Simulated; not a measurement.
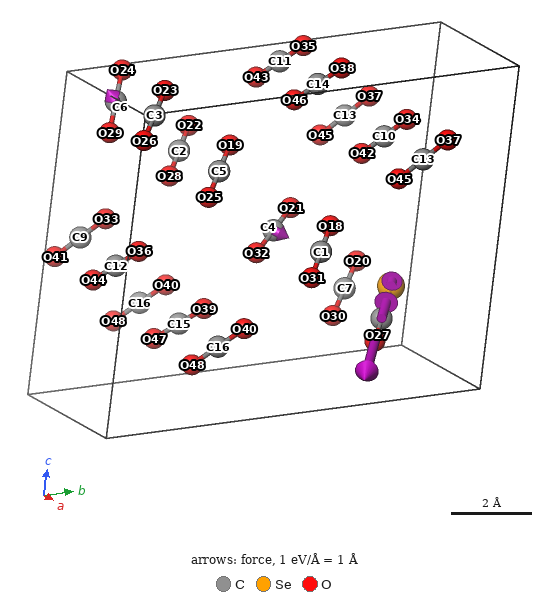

Starting geometry of a defect cell of composition C$_{16}$SeO$_{31}$ (cell charge −1) with the computed forces as purple arrows. A ball-and-stick model of the cell of the calculation (origin shifted), seen slightly off an axis.

Case: Se on a O site (f), charge -1, atoms relaxed at the host's cell.

These are results of an electronic-structure code, DFT PBE+D3(BJ), scalar-relativistic, plane waves, PAW, not measurements. (plane-wave cutoff 420 eV; k-point mesh 2 × 2 × 2; occupations gaussian; smearing width 0.01 eV; collinear spin; atoms relaxed in a fixed cell; force threshold 0.025 eV/Å; at most 45 steps)

Is this structure relaxed? If not, where do the atoms go?

Answer. It isn't relaxed: the largest force vector, on an O atom, is 2.13 eV/Å. The final displacements have little in common with the starting forces (cosine between the two patterns 0.12). The energy falls by 0.189 eV per cell of the calculation in 19 accepted moves (29 points after the start). Largest force component: 1.9 eV/Å at the start, 0.018 eV/Å at the end. The line search rejected the trial steps at points 5, 10, 12, 15, 18, 22, 24, 26 of the run, counted from 0. 2 steps only repeated the SCF at the same geometry. The largest moves, 0.34 Å, are those of C atoms. By element the largest moves are C 0.34 Å, Se 0.24 Å, O 0.23 Å. The cell doesn't change. Some distances before and after: C–O 1.167 → 1.202 Å, C–Se 1.707 → 1.726 Å. Among the angles between lasting bonds that change: O–C–O 179.9° → 160.0°, O–C–O 180.0° → 177.9°. The run took 29 min on 4 threads of Arm Neoverse V1, on a shared host, peak memory 3.5 GiB.

Limits of the set-up: the cell is charged, on a uniform background, and energies carry no finite-size correction.
